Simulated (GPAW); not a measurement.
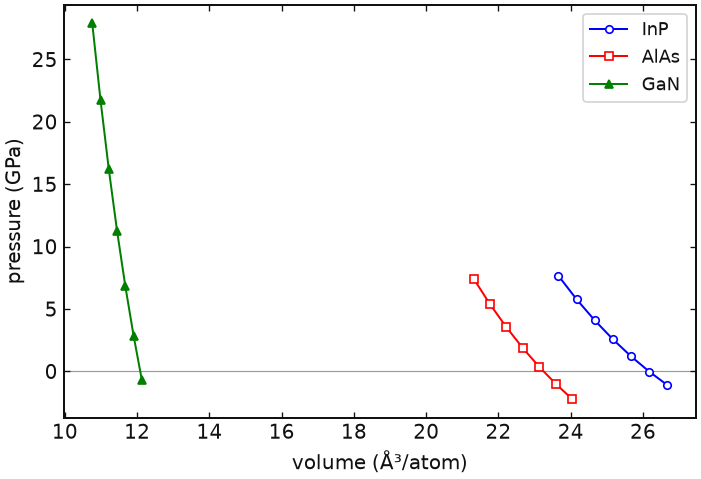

The plot gives the computed pressure against volume, with one curve for each compound, for AlAs, GaN and InP (all in space group F-43m (No. 216)).

Computed with GPAW 26.7.0: PAW DFT in plane waves, on a grid or in atomic orbitals, no spin polarisation; energies at scaled volumes of the given cell, shape and fractions fixed, counted from the fit's minimum, third-order Birch-Murnaghan fit. Level: RPBE with D3.

| setting | value |
| --- | --- |
| occupations | Fermi–Dirac |
| smearing width | 0.05 eV |
| potentials | GPAW PAW data sets (gpaw data 1.2.1) |

Settings that differ: InP: wave cutoff 600 eV, k mesh 6×6×6; AlAs: wave cutoff 600 eV, k mesh 8×8×8; GaN: wave cutoff 800 eV, k mesh 10×10×10.

Order the curves by fitted equilibrium volume, smallest first.

GaN 12.122, AlAs 23.246, InP 26.184 Å³/atom.

Order the curves by fitted bulk modulus, smallest first.

InP 60.1, AlAs 71.1, GaN 178.7 GPa.

For InP: read off the course of the pressure.

It falls from 7.67 GPa at volume 23.66 Å³/atom to −1.11 GPa at 26.68 Å³/atom, and changes sign near 26.17 Å³/atom.

Limits of the calculation: the fit and the printed pressures may not fully agree, or the minimum may lie near the end of the range (GaN).

Timing: 3 timed runs behind this (RPBE+D3 equation of state; inputs of 2 atoms) took 56 s to 1.7 min of wall time each, on one thread of Arm Neoverse V1 or Arm Neoverse V2. The hosts were shared with other jobs, which can slow a run.
